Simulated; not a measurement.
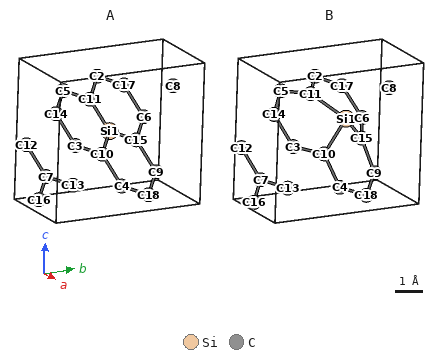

Two geometries of a defect cell of composition SiC17, drawn at one scale. One is the start of a relaxation, the other its converged end. The picture is a ball-and-stick view of the cell of the calculation (origin shifted), seen slightly off an axis.

Theory: DFT PBE+D3(BJ), scalar-relativistic, plane waves, PAW. Set-up: plane-wave cutoff 420 eV; k-point mesh 5 × 5 × 5; occupations gaussian; smearing width 0.1 eV; no spin polarisation; atoms relaxed in a fixed cell; force threshold 0.025 eV/Å; at most 45 steps.

### Which geometry has the lower energy?

Structure B is the relaxed one. Case: Si on a C site (c), charge +0, atoms relaxed at the host's cell. Si1 moves most: 0.98 Å along [1 1 1]. By element the largest moves are Si 0.98 Å, C 0.25 Å. The cell doesn't change. Near-neighbour distances that change, for instance: Si1–C8 3.567 → 2.430 Å, Si1–C10 1.423 → 1.746 Å, C2–C11 1.423 → 1.398 Å, C2–C13 1.423 → 1.407 Å. Bond angles that change, for instance: C10–Si1–C11 120.0° → 101.7°, C6–C15–C9 120.0° → 124.5°, C12–C6–C15 120.0° → 116.3°. The energy falls by 7.164 eV per cell of the calculation in 12 accepted moves (13 points after the start). Largest force component: 22 eV/Å at the start, 0.0089 eV/Å at the end. The line search rejected the trial step at point 12 of the run, counted from 0. The run took 100 s on 4 threads of Intel(R) Xeon(R) Platinum 8259CL CPU @ 2.50GHz (Skylake/Cascade Lake), with other jobs on the host, peak memory 0.63 GiB.

Limits of the set-up: the periodic images lie only 5.6 Å apart, so the values are limited by the cell's size.
